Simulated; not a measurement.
**SiSn$_{7}$O$_{16}$ (cell with a defect): density, localisation and related maps**

Input

```
crystal:
  lattice:
    - [-4.7684401835, 4.7684401835, 0.0]
    - [-4.7684401835, -4.7684401835, 0.0]
    - [4.7684401835, 0.0, 6.42479141]
  atoms:
    - { symbol: Si, position: [0.625, 0.125, 0.25] }
    - { symbol: Sn, position: [0.875, 0.375, 0.75] }
    - { symbol: Sn, position: [0.125, 0.625, 0.25] }
    - { symbol: Sn, position: [0.375, 0.875, 0.75] }
    - { symbol: Sn, position: [0.0, 1.0, 0.0] }
    - { symbol: Sn, position: [0.25, 0.25, 0.5] }
    - { symbol: Sn, position: [0.5, 0.5, 0.0] }
    - { symbol: Sn, position: [0.75, 0.75, 0.5] }
    - { symbol: O, position: [0.9312544396, 0.125, 0.25] }
    - { symbol: O, position: [0.1812544396, 0.375, 0.75] }
    - { symbol: O, position: [0.4312544396, 0.625, 0.25] }
    - { symbol: O, position: [0.6812544396, 0.875, 0.75] }
    - { symbol: O, position: [0.3187455604, 0.125, 0.25] }
    - { symbol: O, position: [0.5687455604, 0.375, 0.75] }
    - { symbol: O, position: [0.8187455604, 0.625, 0.25] }
    - { symbol: O, position: [0.0687455604, 0.875, 0.75] }
    - { symbol: O, position: [0.5, 0.1937455604, 0.0] }
    - { symbol: O, position: [0.75, 0.4437455604, 0.5] }
    - { symbol: O, position: [0.0, 0.6937455604, 0.0] }
    - { symbol: O, position: [0.25, 0.9437455604, 0.5] }
    - { symbol: O, position: [0.5, 0.8062544396, 0.0] }
    - { symbol: O, position: [0.75, 0.0562544396, 0.5] }
    - { symbol: O, position: [0.0, 0.3062544396, 0.0] }
    - { symbol: O, position: [0.25, 0.5562544396, 0.5] }
  host:
    lattice:
      - [4.7684401835, 0.0, 0.0]
      - [0.0, 4.7684401835, 0.0]
      - [0.0, 0.0, 3.212395705]
    atoms:
      - { symbol: Sn, position: [0.5, 0.5, 0.5] }
      - { symbol: Sn, position: [0.0, 0.0, 0.0] }
      - { symbol: O, position: [0.1937455604, 0.8062544396, 0.5] }
      - { symbol: O, position: [0.8062544396, 0.1937455604, 0.5] }
      - { symbol: O, position: [0.3062544396, 0.3062544396, 0.0] }
      - { symbol: O, position: [0.6937455604, 0.6937455604, 0.0] }
basis:
  ecutwfc: 420
  xc_grid: 2
kpoints:
  mp_grid: { grid: [3, 3, 3], shift: [0.0, 0.0, 0.0] }
hamiltonian:
  xc: pbesol
scf:
  occupations: { method: gaussian, width: 0.02 }
output:
  forces: true
  stress: false
  eigenvalues: true
  charged_corrections: { defect_position: [0.625, 0.125, 0.25] }
  write_density: true
  write_potential: true
  elf: true
  volumetric_format: npy
relax:
  adjacent_minimum: "off"
  f_tol: 0.03
  max_steps: 40
```

Launched as:

```sh
dft run input.yaml --threads 8 --pin off --max-ram 16384MiB --backend cpu --events-out ev --progress --plain --runs-dir out
```

The fields are those of the run's last geometry, not of the input's.

Theory: DFT PBEsol, scalar-relativistic, plane waves, PAW.

In a PAW calculation such maps are meaningful between the atoms, not at the nuclei.

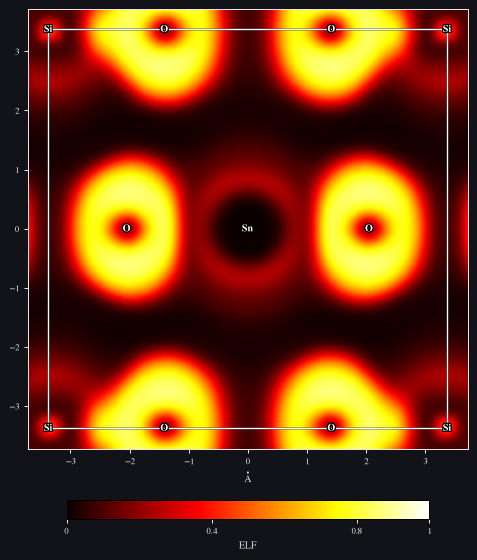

Figure 1. ELF on the (001) plane of the calculation cell.

**What does the map show?**

- Atoms in the plane: Si, Sn and O.
- Sn–O (2.05 Å): the ELF peaks at about 0.80 in the valence shell of O, 0.6 Å from its nucleus, and is about 0.25 at the midpoint: no localised pair shows between them.
- Si–O (1.96 Å): the ELF peaks at about 0.85 between the atoms.
- The ELF also peaks beside O, away from the bonds: lone-pair regions.

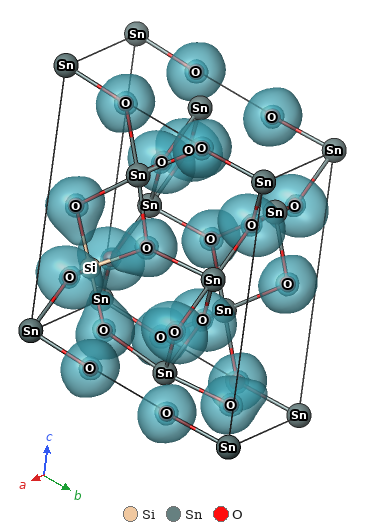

Figure 2. Isosurface of the ELF at 0.65 (cyan), seen slightly off an axis. Core shells and regions of very low density are left out. Sticks mark near contacts.

**Describe the localisation domains.**

At this value the surface marks out six regions on O in which the atom's valence shell and bonds are merged and ten regions wrapped around O (the valence shell of each), counted in one cell of 24 atoms. Any copies at cell faces, edges or corners count once.


Si–O (1.85 Å): the ELF peaks at about 0.85 between the atoms.

**Metal or insulator at this level of theory?**

It is gapped, with a Kohn–Sham gap of 0.55 eV on the k-point mesh (the band edges may lie off the mesh, which would make the gap smaller).

The PBEsol relaxation behind this (24 atoms in its input) took 21 s of wall time on 8 threads of Arm Neoverse V2, with a peak memory of 1.6 GiB. The machine was shared with other jobs. The program was a development build.
